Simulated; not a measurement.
# Mg16Co: geometry relaxation (part 4 of 4)

Mg16Co (defect cell, 17 atoms in the cell); DFT PBE, scalar-relativistic, plane waves, PAW, spin-polarised; cutoff 420 eV, 3×3×3 k-mesh, Gaussian smearing of 0.1 eV, collinear spins. The structure derives from a Materials Project entry. It belongs to a series of runs on one base structure; here: Co after trading places with the vacancy, charge +0, atoms relaxed.

Geometry of the input (Å; fractional positions):
```
4.8133  -2.7789  -5.1459
-4.8133  -2.7789  -5.1459
0.0000  5.5579  -5.1459
Co 0.1944  0.8611  0.1944
Mg 0.8056  0.4722  0.4722
Mg 0.4722  0.1389  0.1389
Mg 0.4722  0.4722  0.8056
Mg 0.1389  0.1389  0.4722
Mg 0.8056  0.8056  0.1389
Mg 0.8056  0.1389  0.8056
Mg 0.4722  0.8056  0.4722
Mg 0.1389  0.8056  0.8056
Mg 0.1944  0.1944  0.8611
Mg 0.8611  0.1944  0.1944
Mg 0.5278  0.8611  0.8611
Mg 0.5278  0.1944  0.5278
Mg 0.8611  0.5278  0.8611
Mg 0.8611  0.8611  0.5278
Mg 0.5278  0.5278  0.1944
Mg 0.1944  0.5278  0.5278
```

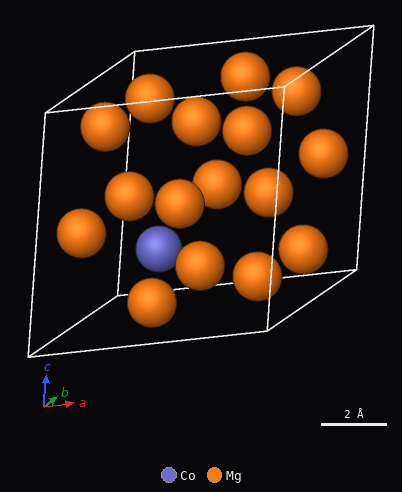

Fig. 1: The geometry at step 4 of the log (spheres-only view of the cell of the calculation, seen slightly off an axis).

Trajectory as extended XYZ, continued:
```
17
Lattice="4.8133 -2.7789 -5.1459 -4.8133 -2.7789 -5.1459 0.0000 5.5579 -5.1459" Properties=species:S:1:pos:R:3:forces:R:3 step=2 energy=-35905.16136
Co   -3.3050   -1.9082   -6.5507   -0.2047  -0.1182  -0.2085
Mg    1.6057   -0.9534   -8.9691   -0.0342   0.0714   0.0178
Mg    1.6039   -0.8764   -3.7897   -0.0167   0.1330   0.1474
Mg   -0.0228    1.8673   -8.9691    0.0448  -0.0653   0.0178
Mg    0.0430    1.8272   -3.7897    0.1068  -0.0810   0.1474
Mg    0.1264   -3.7257   -9.1192    0.1489  -0.0342  -0.1404
Mg    3.2272    1.8632   -9.0115   -0.0527  -0.0304   0.0152
Mg   -1.6494   -0.9523   -8.9193   -0.0802  -0.0463   0.1300
Mg   -3.1633    1.9723   -9.1192    0.0448   0.1460  -0.1404
Mg    0.0073    3.7807   -6.4365    0.0745   0.1610  -0.0004
Mg    3.2779   -1.8840   -6.4365    0.1767  -0.0160  -0.0004
Mg   -1.6252    1.0171  -11.5964   -0.0577   0.0854  -0.0166
Mg    1.5860    0.9157   -6.4060   -0.0149  -0.0086  -0.0394
Mg    1.6339    0.9433  -11.5955    0.0010   0.0006   0.0122
Mg    0.0682   -1.9160  -11.5964    0.0451  -0.0927  -0.0166
Mg   -0.1294   -1.8651   -6.3878   -0.1220   0.0016   0.0373
Mg   -1.6799    0.8205   -6.3878   -0.0597  -0.1064   0.0373
17
Lattice="4.8133 -2.7789 -5.1459 -4.8133 -2.7789 -5.1459 0.0000 5.5579 -5.1459" Properties=species:S:1:pos:R:3:forces:R:3 step=3 energy=-35905.25828
Co   -3.4281   -1.9792   -6.6843    0.0357   0.0206   0.0975
Mg    1.5834   -0.9124   -8.9403   -0.0174   0.0041  -0.0093
Mg    1.6075   -0.8380   -3.7488   -0.0256  -0.0357  -0.0407
Mg    0.0016    1.8274   -8.9403   -0.0051  -0.0172  -0.0093
Mg    0.0780    1.8111   -3.7488   -0.0437  -0.0043  -0.0407
Mg    0.2237   -3.7259   -9.1914    0.0114   0.0466  -0.0129
Mg    3.2171    1.8574   -8.9962    0.0068   0.0040   0.0062
Mg   -1.6823   -0.9713   -8.8673   -0.0077  -0.0045   0.0158
Mg   -3.1149    2.0567   -9.1914    0.0460  -0.0134  -0.0129
Mg    0.0320    3.8289   -6.4268    0.0181   0.0103  -0.0148
Mg    3.3319   -1.8867   -6.4268    0.0179   0.0105  -0.0148
Mg   -1.6314    1.0403  -11.6151    0.0037  -0.0468  -0.0230
Mg    1.5761    0.9100   -6.4021   -0.0057  -0.0033   0.0205
Mg    1.6383    0.9458  -11.5894   -0.0244  -0.0141  -0.0048
Mg    0.0852   -1.9330  -11.6151   -0.0387   0.0266  -0.0230
Mg   -0.1925   -1.8763   -6.3481    0.0169   0.0038   0.0332
Mg   -1.7211    0.7715   -6.3481    0.0117   0.0128   0.0332
17
Lattice="4.8133 -2.7789 -5.1459 -4.8133 -2.7789 -5.1459 0.0000 5.5579 -5.1459" Properties=species:S:1:pos:R:3:forces:R:3 step=4 energy=-35905.26613
Co   -3.4157   -1.9721   -6.6558   -0.0020  -0.0012   0.0138
Mg    1.5686   -0.9051   -8.9402    0.0052   0.0063   0.0029
Mg    1.5960   -0.8487   -3.7552   -0.0019  -0.0047  -0.0191
Mg    0.0005    1.8110   -8.9402    0.0080   0.0014   0.0029
Mg    0.0630    1.8066   -3.7552   -0.0050   0.0007  -0.0191
Mg    0.2372   -3.7050   -9.2035    0.0192  -0.0191  -0.0105
Mg    3.2218    1.8601   -9.0064   -0.0019  -0.0011  -0.0017
Mg   -1.6953   -0.9788   -8.8444   -0.0034  -0.0020   0.0105
Mg   -3.0900    2.0579   -9.2035   -0.0070   0.0262  -0.0105
Mg    0.0427    3.8361   -6.4349   -0.0058  -0.0050   0.0077
Mg    3.3435   -1.8811   -6.4349   -0.0072  -0.0026   0.0077
Mg   -1.6264    1.0201  -11.6310    0.0145  -0.0084  -0.0041
Mg    1.5703    0.9066   -6.3927    0.0054   0.0031   0.0032
Mg    1.6342    0.9435  -11.5981   -0.0003  -0.0001   0.0012
Mg    0.0702   -1.9185  -11.6310    0.0000   0.0167  -0.0041
Mg   -0.1919   -1.8806   -6.3267   -0.0124   0.0010   0.0096
Mg   -1.7246    0.7741   -6.3267   -0.0053  -0.0112   0.0096
17
Lattice="4.8133 -2.7789 -5.1459 -4.8133 -2.7789 -5.1459 0.0000 5.5579 -5.1459" Properties=species:S:1:pos:R:3:forces:R:3 step=5 energy=-35905.26752
Co   -3.4058   -1.9663   -6.6521   -0.0051  -0.0029   0.0038
Mg    1.5653   -0.9004   -8.9321    0.0042   0.0025   0.0007
Mg    1.5944   -0.8523   -3.7615    0.0024   0.0023   0.0062
Mg    0.0029    1.8058   -8.9321    0.0043   0.0024   0.0007
Mg    0.0591    1.8069   -3.7615    0.0032   0.0010   0.0062
Mg    0.2592   -3.7029   -9.2195   -0.0013   0.0004  -0.0023
Mg    3.2218    1.8601   -9.0113    0.0003   0.0002   0.0048
Mg   -1.6983   -0.9805   -8.8388   -0.0041  -0.0024   0.0038
Mg   -3.0772    2.0759   -9.2195   -0.0003  -0.0013  -0.0023
Mg    0.0445    3.8359   -6.4335    0.0045  -0.0017  -0.0020
Mg    3.3442   -1.8794   -6.4335    0.0008   0.0048  -0.0020
Mg   -1.6172    1.0089  -11.6377   -0.0022  -0.0063  -0.0039
Mg    1.5694    0.9061   -6.3881   -0.0010  -0.0006  -0.0028
Mg    1.6374    0.9453  -11.5992   -0.0036  -0.0021  -0.0013
Mg    0.0652   -1.9050  -11.6377   -0.0065   0.0013  -0.0039
Mg   -0.2183   -1.8856   -6.3110    0.0030  -0.0002  -0.0029
Mg   -1.7421    0.7537   -6.3110    0.0013   0.0027  -0.0029
```

Summary:

- outcome: converged
- electrons treated: 177
- free energy: −35905.2675 eV
- Fermi energy: 5.185 eV
- gap on the k-point mesh: none (metallic)
- net moment of the cell: 0.67 μB
- integrated absolute moment: 1.47 μB
- final volume: 412.98 Å³
- largest force (length of the vector) at the end: 0.008 eV/Å
- hardware: 4 threads of Intel Xeon @ 2.90GHz (Ice Lake), 16 GiB of memory available, shared host
- wall time: 2.8 min (CPU time 10 min)
- peak memory: 1.6 GiB
